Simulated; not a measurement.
BAs

```cif
data_structure
_symmetry_space_group_name_H-M 'P 1'
_symmetry_Int_Tables_number 1
_cell_length_a 3.5180
_cell_length_b 3.5180
_cell_length_c 4.5925
_cell_angle_alpha 90.000
_cell_angle_beta 90.000
_cell_angle_gamma 90.000
_cell_volume 56.84
loop_
_atom_site_label
_atom_site_type_symbol
_atom_site_fract_x
_atom_site_fract_y
_atom_site_fract_z
_atom_site_occupancy
B1 B 0.00000 0.00000 0.00000 1
B2 B 0.50000 0.50000 0.50000 1
As1 As 0.50000 0.00000 0.25000 1
As2 As 0.00000 0.50000 0.75000 1
```

Space group I-4m2; changed on purpose from its base cell (strain +0.040 along x and y, -0.040 along z, atoms carried along); computed pressure about −5 GPa in this cell.

Theory: DFT r2SCAN, scalar-relativistic, plane waves, PAW.

Predict the valence pseudo-density and electron localisation function between the atoms.

B–As (2.10 Å): ρ at the midpoint is about 0.76 e/Å³; the ELF peaks at about 0.90 between the atoms; a shared electron pair.

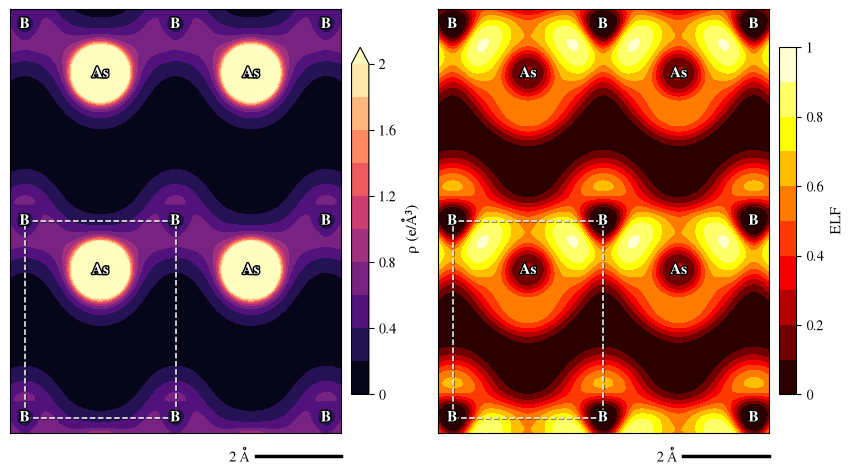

Computed valence pseudo-density and electron localisation function on the (100) plane of the conventional cell, in this order. 

Timing: the r2SCAN single point behind this (2 atoms in its input) took 6.1 s of wall time on 2 threads of Intel Xeon Platinum 8259CL (Skylake/Cascade Lake), with a peak memory of 0.47 GiB. The host was shared, so the time is rough. The program was a development build.
